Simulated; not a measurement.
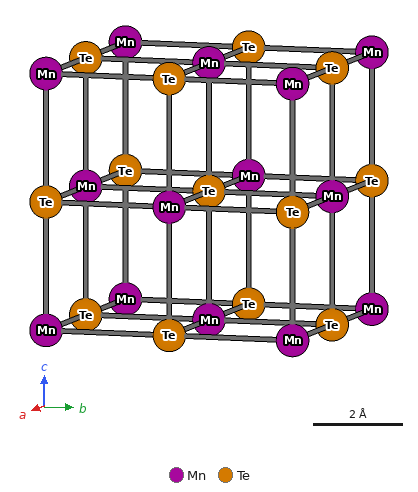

Fig. 1: The structure (ball-and-stick view of the cell 4 times as large as that of the calculation, set on its symmetry axes, seen slightly off an axis).

# Single-point calculation, with input and output: MnTe

MnTe (Fm-3m, 2 atoms in the cell), set up with DFT PBE, scalar-relativistic, plane waves, PAW.

The structure derives from a Materials Project entry. It belongs to a series of runs on one base structure; here: input drawn at random.

### The input
```yaml
crystal:
  lattice:
    - [0.0, 2.9401727561, 2.9401727561]
    - [2.9401727561, 0.0, 2.9401727561]
    - [2.9401727561, 2.9401727561, 0.0]
  atoms:
    - { symbol: Mn, position: [0.0, 0.0, 0.0], spin: 4.71 }
    - { symbol: Te, position: [0.5, 0.5, 0.5] }
basis:
  ecutwfc: 420
kpoints:
  mp_grid: { grid: [4, 4, 4] }
hamiltonian:
  xc: pbe
  dispersion: vdw-df
scf:
  occupations: { method: gaussian, width: 0.1 }
  lower_state_search: "off"
  max_iter: 80
  convergence: { dr2_threshold: "1e-4 eV" }
output:
  forces: true
  stress: true
  eigenvalues: true
  populations: true
magnetization:
  spin_polarized: true
```

Command:
```bash
dft run input.yaml --threads 1 --pin off --max-ram 1331MiB --backend cpu --events-out ev --progress --plain --runs-dir out
```

### The program's output
```
Error: YAML parse error: error: line 15 column 15: hamiltonian.dispersion: `vdw-df` is not `none`, `rvv10`, `d3bj`, `d3bjatm`, `d4` or a map `{method: …, s8: …, a1: …, a2_bohr: …}` (numbers without units, a2 in bohr) or `{method: …, functional: …}`
  --> <input>:15:15
   |
13 | hamiltonian:
14 |   xc: pbe
15 |   dispersion: vdw-df
   |               ^ hamiltonian.dispersion: `vdw-df` is not `none`, `rvv10`, `d3bj`, `d3bjatm`, `d4` or a map `{method: …, s8: …, a1: …, a2_bohr: …}` (numbers without units, a2 in bohr) or `{method: …, functional: …}`
16 | scf:
17 |   occupations: { method: gaussian, width: 0.1 }
   |
```

### What the run reported

- outcome: refused by the program
- space group (tolerance 0.01 Å): Fm-3m (225)
- hardware: 1 CPU thread, shared host

The program refused the input: “YAML parse error: error: line 15 column 15: hamiltonian.dispersion: `vdw-df` is not `none`, `rvv10`, `d3bj`, `d3bjatm`, `d4` or a map `{method: …, s8: …, a1: …, a2_bohr: …}` (numbers without units, a2 in bohr) or `{method: …, functional: …}` --> <input>:15:15 | 13 | hamiltonian: 14 | xc: pbe 15 | dispersion: vdw-df | …”

Cost: the PBE single point behind this (2 atoms in its input) lasted 0.04 s of wall time on one thread (processor not recorded). The program was a development build.
